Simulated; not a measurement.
```cif
data_structure
_symmetry_space_group_name_H-M 'P 1'
_symmetry_Int_Tables_number 1
_cell_length_a 4.0872
_cell_length_b 4.0872
_cell_length_c 27.9543
_cell_angle_alpha 90.000
_cell_angle_beta 90.000
_cell_angle_gamma 120.000
_cell_volume 404.41
loop_
_atom_site_label
_atom_site_type_symbol
_atom_site_fract_x
_atom_site_fract_y
_atom_site_fract_z
_atom_site_occupancy
In1 In 0.00000 0.00000 0.00555 1
In2 In 0.66667 0.33333 0.33888 1
In3 In 0.33333 0.66667 0.67221 1
In4 In 0.00000 0.00000 0.10663 1
In5 In 0.66667 0.33333 0.43997 1
In6 In 0.33333 0.66667 0.77330 1
Se1 Se 0.33333 0.66667 0.29334 1
Se2 Se 0.00000 0.00000 0.62667 1
Se3 Se 0.66667 0.33333 0.96001 1
Se4 Se 0.66667 0.33333 0.15218 1
Se5 Se 0.33333 0.66667 0.48551 1
Se6 Se 0.00000 0.00000 0.81885 1
```

Space group R3m.

The calculation used an electronic-structure code, DFT PBE, scalar-relativistic, plane waves, PAW.

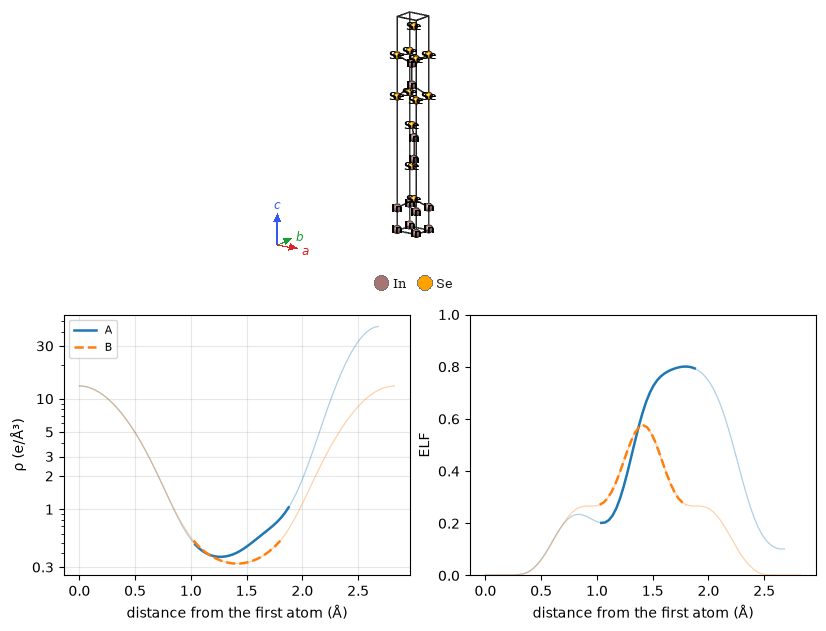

InSe. Valence electron density and ELF along straight lines between neighbouring atoms. Thin, pale parts lie inside the atomic spheres. The structure is drawn too.

The density is the valence pseudo-density of a PAW calculation; it isn't the true density close to the nuclei.

Question: Which curve belongs to which contact (In–In and In–Se)? The first atom named is at distance zero.

Answer: Curve A: In–Se (2.68 Å): ρ at the midpoint is about 0.38 e/Å³; the ELF is about 0.50 at the midpoint. Curve B: In–In (2.83 Å): ρ is about 0.32 e/Å³ halfway; the ELF reaches about 0.60 near the midpoint.

A run of the PBE cell relaxation behind this (4 atoms in its input) needed 8 min (wall time) on 2 threads of Intel Xeon 6975P-C (Granite Rapids), with a peak memory of 0.93 GiB. Command: `dft run input.yaml --threads 2 --pin off --max-ram 7168MiB --backend cpu --events-out ev --progress --plain --runs-dir out`. The host was shared with other jobs. The program was a development build.
